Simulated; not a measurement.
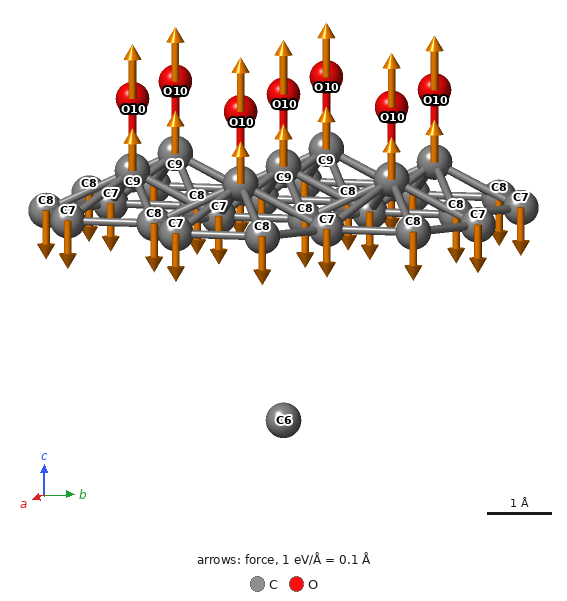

Starting geometry of a slab of composition C$_{9}$O (cut from the P6_3/mmc phase) with the computed forces as orange arrows. The picture is a ball-and-stick view of the atoms within 4.2 Å of the atom that moves most (axes of the 2 × 3 repeat of the cell, outlined in the plane, without the vacuum), seen slightly off an axis.

Case: CO put at a hollow C-C site. The slab is the (0 0 1) face of C with CO on it. 4 atoms are held fixed.

These are results of DFT PBE+D3(BJ), scalar-relativistic, plane waves, PAW, not measurements. Set-up: plane-wave cutoff 420 eV; k-point mesh 12 × 12 × 1; occupations gaussian; smearing width 0.1 eV; no spin polarisation; dipole correction; atoms relaxed in a fixed cell; force threshold 0.03 eV/Å; at most 70 steps.

Is this structure relaxed? If not, where do the atoms go?

Answer. It isn't relaxed: the largest force vector, on O10, is 8.70 eV/Å. The final displacements follow the starting forces only in part (cosine between the two patterns 0.70). After 16 accepted moves (17 points after the start) the energy has fallen by 11.795 eV per cell of the calculation. Largest force component: 8.7 eV/Å at the start, 0.0042 eV/Å at the end. The line search rejected the trial step at point 15 of the run, counted from 0. The forces were under the threshold at step 14 (counted from 0), but the run went on from there. The largest moves, 2.48 Å, are those of C9 and O10. C9 goes along the normal (+c). Largest moves by element: C 2.48 Å, O 2.46 Å. The lattice vectors keep their values. Some distances before and after: C7–C9 1.577 → 3.454 Å, C9–O10 1.150 → 1.134 Å. Near contacts open, among them: C7–C9 (1.58 → 3.45 Å), C8–C9 (1.58 → 3.45 Å). The run may lie on a higher electronic state than the lowest, so the end point isn't shown to be the ground-state structure.

Limits of the set-up: the periodic images lie only 2.5 Å apart, so the values are limited by the cell's size.

Timing: the PBE+D3(BJ) relaxation behind this (10 atoms in its input) took 91 s on 2 threads of AMD EPYC 7R43 (Zen 3), with a peak memory of 0.5 GiB. The command was `dft run input.yaml --threads 2 --pin off --max-ram 5120MiB --backend cpu --events-out ev --progress --plain --runs-dir out`. The host was shared, so the time is rough. The program was a development build.
